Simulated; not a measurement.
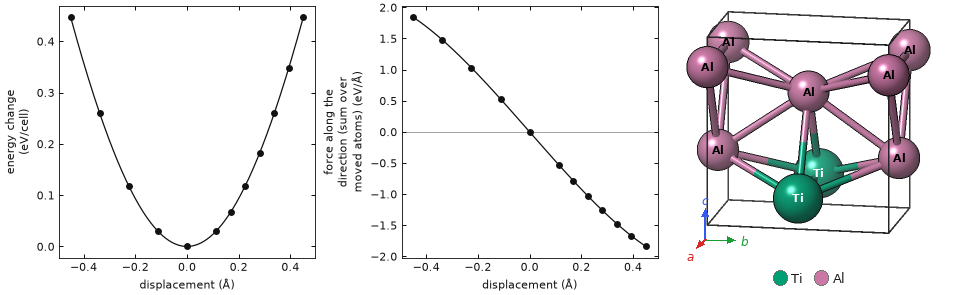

**Figure.** Energy change and force along the direction (sum over moved atoms) against displacement for TiAl₃, space group Pmm2 (No. 25). The cell is drawn beside the plot.

The points at displacement −0.3375, −0.1125, 0.225 and 0.45 follow from computed ones by symmetry.

The energy rises on both sides of the starting structure, which is therefore the lowest of these points. The energy change is 0.4469 eV/cell at displacement −0.4500 Å and 0.4469 eV/cell at 0.4500 Å; the lowest computed point is at displacement 0.0000 Å (0.0000 eV/cell), and no other minimum shows. The force along the direction (sum over moved atoms) falls from 1.84 eV/Å at displacement −0.4500 Å to −1.84 eV/Å at 0.4500 Å, and changes sign near 0.00 Å. The harmonic force constant k (E = k x²/2 near the start) is 4.73 eV/Å².

Calculation: one atom of a crystal moved along a line, all else fixed, by plane-wave density functional theory with PAW datasets, free energies less that of the undisturbed cell; scalar-relativistic. Level: PBEsol, no spin polarisation.

```csv
setting,value
wave cutoff,420 eV
k mesh,18×10×10
occupations,Gaussian
smearing width,0.15 eV
k shift,"(0, 0, 0) (mesh steps)"
start,relaxed
moved atom,1
direction,"(1, 0, 0) (Cartesian unit vector)"
```

Starting cell:
```xyz
4
Lattice="2.7814 0.0000 0.0000 0.0000 4.6711 0.0000 0.0000 0.0000 4.8934" Properties=species:S:1:pos:R:3 pbc="T T T"
Ti    0.0000    2.3355    0.7984
Al    1.3907    2.3355    3.2494
Al    1.3907    0.0000    1.6300
Al    0.0000    0.0000    4.1089
```

Run times: 8 of the runs behind this (PBEsol single point; inputs of 4 atoms) needed 28 to 47 s of wall time each (median 42 s), on one thread of Intel Xeon Platinum 8488C (Sapphire Rapids). Launch command: `dft run input.yaml --threads 1 --pin off --max-ram 2560MiB --backend cpu --events-out ev --progress --plain --runs-dir out`. The hosts were shared, and the program was a development build.
